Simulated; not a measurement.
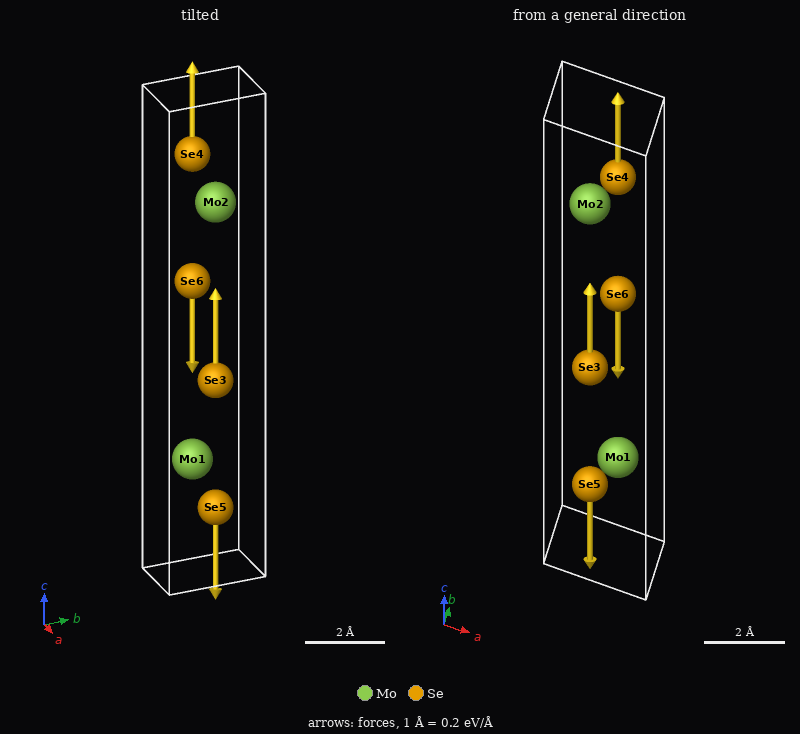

Crystal structure, spheres-only style, seen slightly off an axis and from a general direction. The lines enclose the simulation cell; boundary atoms appear with their images. The arrows are the computed forces on the atoms.

System: MoSe2. Level of theory and settings: DFT PBE+D3(BJ), scalar-relativistic, plane waves, PAW, E_cut = 420 eV, k-points on a 12×12×2 grid, Gaussian smearing of 0.05 eV, no spin polarisation.

**Are the atoms in equilibrium?**

No. The atoms still feel forces of up to about 0.4 eV/Å, far above a usual threshold of 0.01 to 0.03 eV/Å.

**Identify the atom with the maximum force.**

All Se atoms, about 0.4 eV/Å.

Starting structure: a structure listed in the Materials Project. The cell was then strained or its atoms displaced on purpose. The program was used for an electronic-structure calculation on it.

The PBE+D3(BJ) single point behind this (6 atoms in its input) took 10 s on 2 threads of Intel Xeon at 2.7 GHz, with a peak memory of 0.55 GiB. The host was shared, and the program was a development build.
